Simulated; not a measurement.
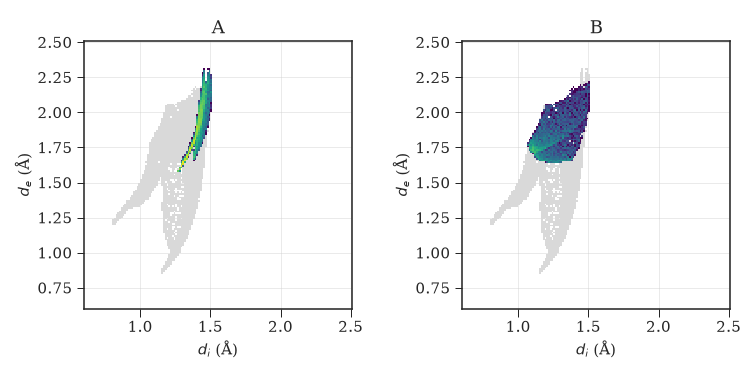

Fingerprint plots of the Hirshfeld surface computed for one HO unit (covalently bonded non-metal atoms) in RbHO (Cmc2_1, No. 36), each panel colouring one kind of contact over the whole plot in grey. The kinds are H···Rb, O···Rb, in shuffled order.

The surface is where the fragment's share of the procrystal density (the sum of the densities of spherically averaged neutral Hartree-Fock atoms) equals one half. d_i and d_e are the distances from the surface to the nearest nucleus inside and outside. From Rb on the atoms have core potentials, so only their outer electrons count. X–H bonds are as in the structure, not normalised.

Source of the atomic positions: the input geometry of an electronic-structure calculation (not necessarily at equilibrium).

```cif
data_structure
_symmetry_space_group_name_H-M 'Cmc2_1'
_symmetry_Int_Tables_number 36
_cell_length_a 4.1178
_cell_length_b 10.7881
_cell_length_c 4.2027
_cell_angle_alpha 90.000
_cell_angle_beta 90.000
_cell_angle_gamma 90.000
_cell_volume 186.70
loop_
_atom_site_label
_atom_site_type_symbol
_atom_site_symmetry_multiplicity
_atom_site_Wyckoff_symbol
_atom_site_fract_x
_atom_site_fract_y
_atom_site_fract_z
_atom_site_occupancy
Rb1 Rb 4 a 0.50000 0.86179 0.26106 1
H1 H 4 a 0.50000 0.53225 0.39679 1
O1 O 4 a 0.50000 0.59821 0.23754 1
```

Which panel shows which contact, and what share of the surface does each take?

Answer. A: O···Rb, 43 % of the area, smallest d_i + d_e about 2.8 Å. B: H···Rb, 18 % of the area, smallest d_i + d_e about 2.8 Å.

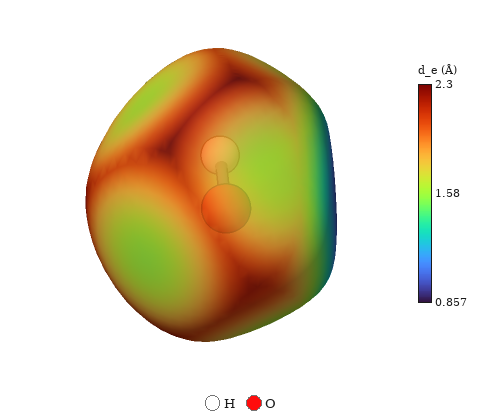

Hirshfeld surface computed for one HO unit (covalently bonded non-metal atoms) in RbHO in space group Cmc2_1, coloured by d_e.

Cost: the calculation behind this (6 atoms in its input) lasted 1.6 s of wall time on 2 threads of AMD EPYC 9R45 (Zen 5). Command: `dft run input.yaml --threads 2 --pin off --max-ram 6144MiB --backend cpu --events-out ev --progress --plain --runs-dir out`. The host was shared, so the time is rough. The program was a development build.
